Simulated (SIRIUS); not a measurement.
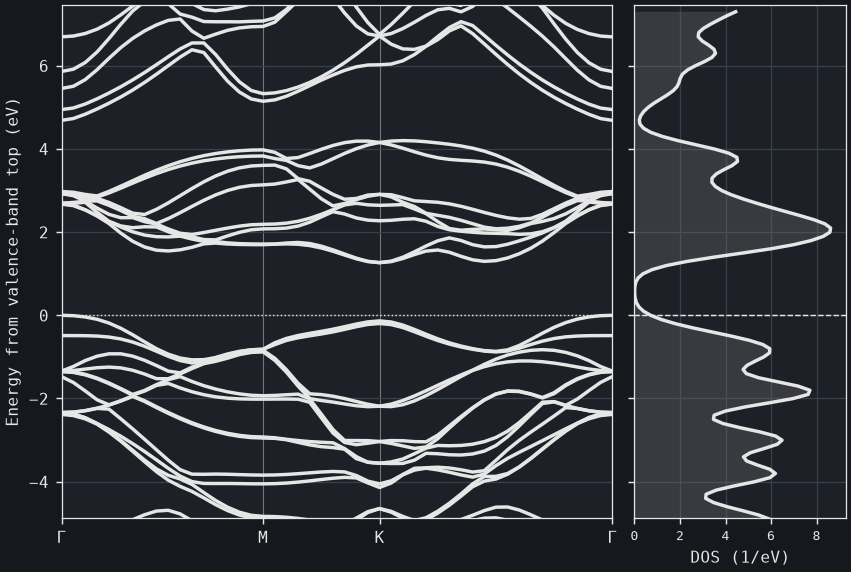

Band structure and density of states. Energies are counted from the top of the valence band. The DOS curve is built from the levels of the k mesh with Gaussians 0.55 eV wide, which also blur the band edges; ripples of that width can come from the mesh.

System: a slab of MoSe$_{2}$, 6 atoms in the cell.

```xyz
6
Lattice="3.3211 0.0000 0.0000 -1.6605 2.8761 0.0000 0.0000 0.0000 22.8938" Properties=species:S:1:pos:R:3 pbc="T T T"
Mo    0.0000    1.9174   19.5047
Mo    1.6605    0.9587    3.3891
Se    1.6605    0.9587   17.8517
Se    0.0000    1.9174    1.7345
Se    1.6605    0.9587   21.1594
Se    0.0000    1.9174    5.0421
```

SIRIUS 7.12.0; LDA, all-electron FP-LAPW, no spin polarisation, no spin-orbit coupling, 9×9×2 k mesh, Fermi-Dirac smearing of 0.05 eV.

Question: What does the band structure say about the gap?

Answer: The material is gapped. The gap along this path is 1.27 eV and indirect, from the valence-band top at Γ to the conduction-band bottom at K; the smallest direct gap is 1.40 eV, at K.

Question: How many bands meet at the valence-band top?

Answer: The top valence level at Γ is a single band, not degenerate (spin aside).

Spin-orbit coupling is left out, which matters for Mo and Se. The spacing between the layers, which shifts such gaps, was taken as given. LDA, GGA and most meta-GGA functionals understate gaps.

Cost: the LDA band structure behind this (6 atoms in its input) needed 32 min of wall time on one thread of Arm Neoverse V2. The host was shared with other jobs, which can slow a run.
